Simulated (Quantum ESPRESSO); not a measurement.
**Energy of TiO2 along an even scaling of the cell**

System: TiO2 (6 atoms in the cell).
Method: Kohn-Sham DFT of a periodic cell, PBE, SSSP 1.3 efficiency PBE, no spin polarisation (Quantum ESPRESSO 7.5).

The 7 runs differ only in the geometry, by an even scaling of the cell at fixed fractional positions. The structure derives from a Materials Project entry.

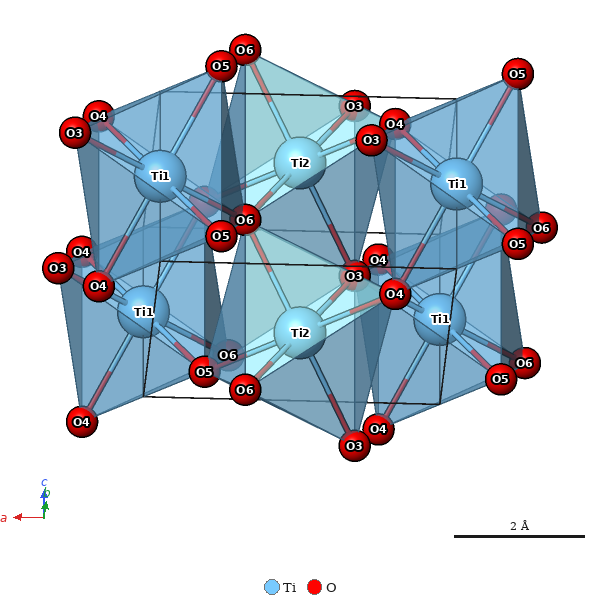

Figure 1. The structure of run 4 (polyhedral view of the cell of the calculation, seen at an oblique angle; polyhedra are completed across the faces of the cell; atoms are numbered from 1 in the order of the input).

**Input of run 4**
```
&CONTROL
  calculation = 'scf'
  prefix = 'pwscf'
  outdir = './tmp'
  pseudo_dir = './pseudo'
  tprnfor = .true.
  tstress = .true.
  disk_io = 'nowf'
/
&SYSTEM
  ibrav = 0
  nat = 6
  ntyp = 2
  ecutwfc = 55
  ecutrho = 440
  nbnd = 33
  occupations = 'smearing'
  smearing = 'fd'
  degauss = 0.00367493
/
&ELECTRONS
  conv_thr = 1.2d-09
  electron_maxstep = 120
  mixing_beta = 0.5
/
ATOMIC_SPECIES
Ti    47.8670 ti_pbe_v1.4.uspp.F.UPF
O     15.9990 O.pbe-n-kjpaw_psl.0.1.UPF
CELL_PARAMETERS angstrom
   4.5998373239    0.0000000000    0.0000000000
   0.0000000000    4.5998373239    0.0000000000
   0.0000000000    0.0000000000    2.9592135600
ATOMIC_POSITIONS crystal
Ti     0.0000000000    0.0000000000    0.5000000000
Ti     0.5000000000    0.5000000000    0.0000000000
O      0.3043213200    0.3043213200    0.5000000000
O      0.1956786800    0.8043213200    0.0000000000
O      0.8043213200    0.1956786800    0.0000000000
O      0.6956786800    0.6956786800    0.5000000000
K_POINTS automatic
6 6 9 0 0 0
```

Command:
```bash
OMP_NUM_THREADS=1 mpirun -n 2 pw.x -nk 2 -in pw.in > pw.out
```

Lattice vectors (Å) and fractional positions of run 4:
```
   4.599837    0.000000    0.000000
   0.000000    4.599837    0.000000
   0.000000    0.000000    2.959214
Ti  0.000000  0.000000  0.500000
Ti  0.500000  0.500000  0.000000
O   0.304321  0.304321  0.500000
O   0.195679  0.804321  0.000000
O   0.804321  0.195679  0.000000
O   0.695679  0.695679  0.500000
```

Run 3 differs from it as follows:
```diff
-   4.5998373239    0.0000000000    0.0000000000
-   0.0000000000    4.5998373239    0.0000000000
-   0.0000000000    0.0000000000    2.9592135600
+   4.5689650023    0.0000000000    0.0000000000
+   0.0000000000    4.5689650023    0.0000000000
+   0.0000000000    0.0000000000    2.9393524679
```

**Results, with one run withheld**

```csv
run,volume per atom (Å³),"free energy per atom, from the lowest run given (meV)",pressure (GPa),gap on the mesh (eV)
1,9.809,50.54,21.19,2.01
2,10.018,26.86,14.82,1.96
3,10.227,?,?,?
4,10.435,2.32,3.92,1.86
5,10.644,0.00,−0.73,1.81
6,10.853,3.44,−4.92,1.76
7,11.062,12.06,−8.69,1.71
```

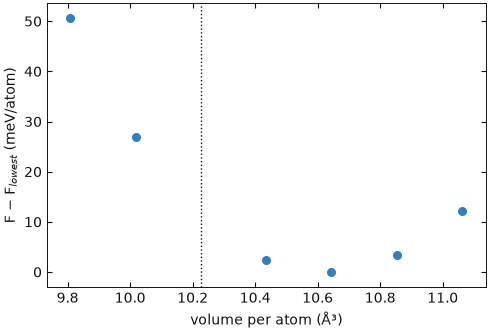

Figure 2. Free energy per atom of the runs given; the dotted line marks run 3.

Fit the runs given and predict run 3.

A cubic polynomial in V^(−2/3) (the Birch–Murnaghan form), fitted to the 6 runs given, misses them by at most 0.02 meV per atom. With x = V^(−2/3) − 0.20915 Å⁻², it reads F = 1.8546 + 1734.2 x + 3.9734e+05 x² + 2.3259e+05 x³ (meV per atom). At run 3 it gives 11.03 meV per atom, and the run itself gives 11.04. The slope of the fit gives a pressure −dF/dV of 9.31 GPa there, and the run prints 9.09 GPa. The two needn't agree exactly: the fit is approximate, and the printed stress carries an error of its own. The fit has its minimum at 10.621 Å³ per atom, where V d²F/dV² gives 227 GPa. Cell shape and fractional positions are held, so this is the stiffness under even scaling; the relaxed bulk modulus wasn't computed. The gap on the mesh goes, without turning, from 2.01 eV in run 1 to 1.71 eV in run 7; run 3 has 1.91 eV. These are gaps of this functional on this mesh, which can miss the band edges; they aren't the measured gap.

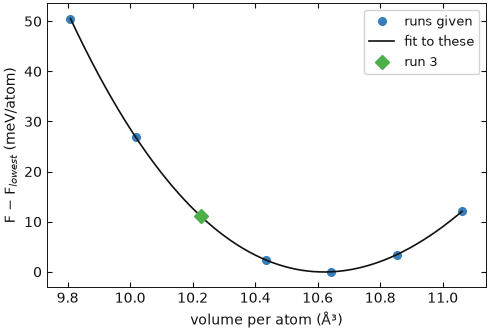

Figure 3. The fit and the withheld run.

**Some lines of the output (run 3)**
```
[...]
     total energy              =    -404.92564309 Ry
     total energy              =    -405.91378516 Ry
     total energy              =    -405.91479019 Ry
     total energy              =    -405.92177903 Ry
     total energy              =    -405.92191402 Ry
     total energy              =    -405.92190819 Ry
     total energy              =    -405.92191295 Ry
     total energy              =    -405.92191298 Ry
     total energy              =    -405.92191302 Ry
     the Fermi energy is    10.3471 ev
!    total energy              =    -405.92191302 Ry
     The total energy is F=E-TS. E is the sum of the following terms:
     Computing stress (Cartesian axis) and pressure
          total   stress  (Ry/bohr**3)                   (kbar)     P=       90.90
```

Notes on the run: negative rho.

Timing: 7 timed runs behind this (PBE single point; inputs of 6 atoms) took 54 to 61 s of wall time each (median 58 s), on 2 MPI ranks of Arm Neoverse V1. The hosts were shared, so the times are rough.
